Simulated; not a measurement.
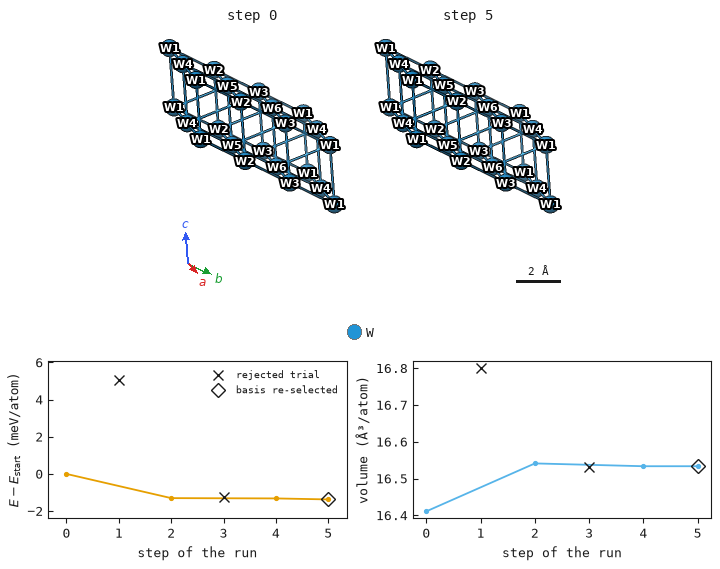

First and last geometry of a relaxation of a crystal of W (set up in C2/m), with the history of the run. Style: ball-and-stick. Shown: the cell of the calculation, slightly off an axis.

Case: film's bulk on the substrate's plane, third vector and atoms relaxed.

These are results of DFT PBE, scalar-relativistic, plane waves, PAW, not measurements. Set-up: plane-wave cutoff 420 eV; k-point mesh 7 × 5 × 16; occupations gaussian; smearing width 0.1 eV; no spin polarisation; cell relaxed at fixed a, b, gamma; force threshold 0.01 eV/Å; at most 50 steps.

> What do the curves and the structures tell?

It converged. Over 2 accepted moves (5 points after the start) the energy falls by 1.4 meV per atom. All forces vanish by symmetry, so only the cell relaxes. The pressure goes from −4.15 to −6.36 GPa. The line search rejected the trial steps at points 1, 3 of the run, counted from 0. At 1 point the geometry stayed and the basis and grid were re-selected for the new cell (energy shift of 0.1 meV per atom at most each time). The atoms keep their places relative to the cell (all moves are under 0.005 Å). The volume changes by +0.7 %, with a unchanged at 5.470 Å, b unchanged at 8.648 Å, c 2.741 → 2.755 Å (+0.5 %), α 111.6° → 111.5°. Among the contacts that change: W1–W1 2.741 → 2.755 Å, W1–W2 3.164 → 3.176 Å, W1–W4 3.164 → 3.174 Å. The space group, which depends on the tolerance, stays C2/m (No. 12).

Cost: the PBE cell relaxation behind this (6 atoms in its input) took 25 s (wall time) on 8 threads of Intel Xeon 6975P-C (Granite Rapids), with a peak memory of 1.3 GiB. Launch command: `dft run input.yaml --threads 8 --pin off --max-ram 20480MiB --backend cpu --events-out ev --progress --plain --runs-dir out`. The host was shared with other jobs. The program was a development build.
